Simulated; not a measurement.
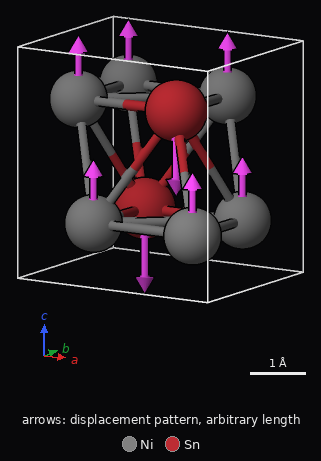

Normal modes of a crystal of Ni$_{3}$Sn, at the zone centre. The optical levels lie at 95 (×2), 117, 123 (×2), 131, 147 (×2), 151 (×2), 181, 189, 203, 209 (×2), 217 (×2), 222, 246 (×2), 254 cm⁻¹. One mode is drawn. The pink arrows give the relative displacements of the atoms. The picture is a ball-and-stick view of the cell of the calculation, seen slightly off an axis.

These are results of DFT PBE, scalar-relativistic, plane waves, PAW, not measurements. Settings: plane-wave cutoff 420 eV; k-point mesh 12 × 12 × 10; occupations fermi dirac; smearing width 0.15 eV; no spin polarisation.

The frequencies depend somewhat on the k-mesh and the smearing.

Question: To which level does it belong?

Answer: The level at 181 cm⁻¹. This is the A₂u mode, optical level 7 of 14, counted from below, infrared-active by symmetry. The Sn sublattice moves against the Ni sublattice, along c; the kinetic energy is shared as Sn 60 %, Ni 40 %. The crystal is a metal, so free carriers screen the infrared response.

Run time: the PBE phonon run behind this took 44 min of wall time on 4 threads of AMD EPYC 9R45 (Zen 5), with a peak memory of 6.5 GiB. Launch command: `dft run input.yaml --threads 4 --pin off --max-ram 8192MiB --backend cpu --events-out ev --progress --plain --runs-dir out`. The host was shared, so the time is rough. The program was a development build.
